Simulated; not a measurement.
**CsI (Pm-3m): dielectric-dependent hybrid calculation from a Python script**

Wanted for CsI (Pm-3m): a dielectric-dependent hybrid calculation.

Computed with an electronic-structure code, driven from Python. The levels of theory stand in the script.

### 1 The structure

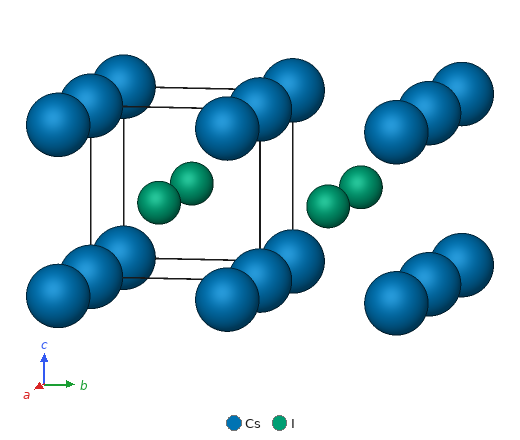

The structure that the script starts from, seen slightly off an axis (caesium blue, iodine teal). 2×2×1 cells are drawn. Atoms on cell faces are repeated.

No structure file is read: the coordinates are typed or built in the script.

### 2 The script

The input, ddh_csi.py:

```python
"""A hybrid whose exact exchange is one over the dielectric constant of CsI."""

import logging
import sys
import warnings

import dft
import numpy as np

logging.basicConfig(stream=sys.stdout, format="[%(levelname)s] %(message)s")
logger = logging.getLogger("dft_job")
logger.setLevel(logging.INFO)


def count_gap(report):
    # lowest empty less highest filled band, counting bands; zero where they overlap
    return max(report.get("gap_by_band_count_ev") or 0.0, 0.0)

warnings.simplefilter("ignore", dft.DeckWarning)

crystal = (
    dft.Lattice.of([4.5667, 0.0, 0.0], [0.0, 4.5667, 0.0], [0.0, 0.0, 4.5667])
    .atom("Cs", [0.0, 0.0, 0.0])
    .atom("I", [0.5, 0.5, 0.5])
)

base = crystal.calculation().basis(41 * dft.Ry).kpoints(4, 4, 4).occupations("fixed").band_table()
semilocal = base.functional("pbe").run(threads=1).report
hybrid = base.functional(exchange="pbe", correlation="pbe", exact_fraction="inverse_dielectric").run(threads=1).report
alpha = hybrid["hybrid"]["exact_exchange_fraction"]
logger.info(f"fraction of exact exchange {alpha:.4f}, so eps_inf = {1 / alpha:.2f} on this mesh")
logger.info(f"gap by band count: {count_gap(semilocal):.3f} eV semilocal, {count_gap(hybrid):.3f} eV hybrid")
```

### 3 Launch

On the command line:

```bash
python ddh_csi.py
```

The program printed:

```text
[INFO] fraction of exact exchange 0.2988, so eps_inf = 3.35 on this mesh
[INFO] gap by band count: 3.888 eV semilocal, 5.906 eV hybrid
```

Wall time 72 s (1 thread of Arm Neoverse V1, shared host); peak memory 2.2 GiB.

### 4 The engine's runs

One row for each of the 2 runs:

```csv
run,functional,hamiltonian.xc.exchange,hamiltonian.xc.correlation,energy (eV/atom),gap on the mesh (eV),SCF cycles,CPU time (s)
1,pbe,not set,not set,-6593.3688,3.89,6,1.5
2,not set,pbe,pbe,-6598.1218,5.91,9,68
```

Totals hang on functional and potentials, so only runs at one level compare.

### 5 What came out

| quantity | value |
| --- | --- |
| runs compared | 2 |
| gap on the mesh | 3.89 (pbe) to 5.91 eV (the functional composed in the script) |

What this shows: The fraction is 0.2988, one over a dielectric constant of 3.35 on this mesh. It opens the gap from 3.888 to 5.906 eV, by 2.02 eV. Caveats:
- The starting cell is as deposited in a crystallographic database.
- Gaps and levels are Kohn-Sham values on a finite set of k-points, without spin-orbit coupling.
- The dielectric constant and the gaps are those of a coarse mesh. Spin-orbit coupling is left out, which matters for heavy elements.
